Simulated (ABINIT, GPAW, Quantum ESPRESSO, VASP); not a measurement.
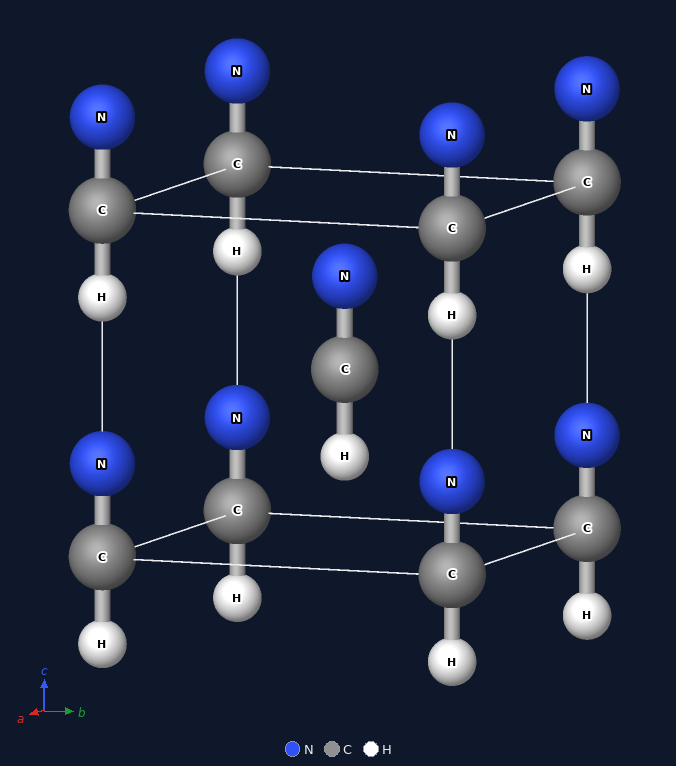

HCN, space group I4mm (No. 107), a = 4.632 Å, b = 4.632 Å, c = 4.320 Å, α = 90.00°, β = 90.00°, γ = 90.00°. Ball-and-stick drawing of the structure, looking slightly off an axis. Atoms at the boundary of the conventional unit cell (the box) are drawn once for each face, edge or corner they touch. Finite groups of bonded atoms are drawn whole. The cell is a structure listed in the Materials Project. It needn't be the stable form of this composition.

One fixed geometry in four programs or potential sets. Alike in all runs: functional PBE; k mesh 8 × 8 × 8 on the run's cell of 3 atoms; occupations fermi-dirac, width 0.05 eV; no spin polarisation; no spin-orbit coupling.

| program | gap (eV) | pressure (GPa) |
| --- | --- | --- |
| GPAW (PAW data 1.2.1) | 6.77 | -0.2 |
| ABINIT (JTH PAW PBE v2.0) | ? | ? |
| Quantum ESPRESSO (SSSP 1.3 efficiency) | 6.78 | 0.1 |
| VASP (PBE potentials, release 64 N, C, H) | 6.79 | 0.4 |

Estimate the row of ABINIT (JTH PAW PBE v2.0).

A gap of 6.77 eV and a pressure of 0.4 GPa. The other rows span 6.77 to 6.79 eV and -0.2 to 0.4 GPa.

Gaps are the least found among the computed k-points, which can miss the band edges. Plane-wave pressures hold the error of each finite cutoff.

Notes on single rows: ABINIT (JTH PAW PBE v2.0): the atomic spheres overlap; VASP (PBE potentials, release 64 N, C, H): the standard files for N, O and F lose accuracy on very short bonds.

Caveat: GGAs such as PBE, without a dispersion term, bind van der Waals layers too weakly, while LDA tends to overbind them; semilocal functionals give gaps below the measured ones.

Wall time with 3 atoms in the input: PBE single point in Quantum ESPRESSO, 15 s on one thread. The hosts were shared with other jobs, which can slow a run. Quantum ESPRESSO was version 7.5.
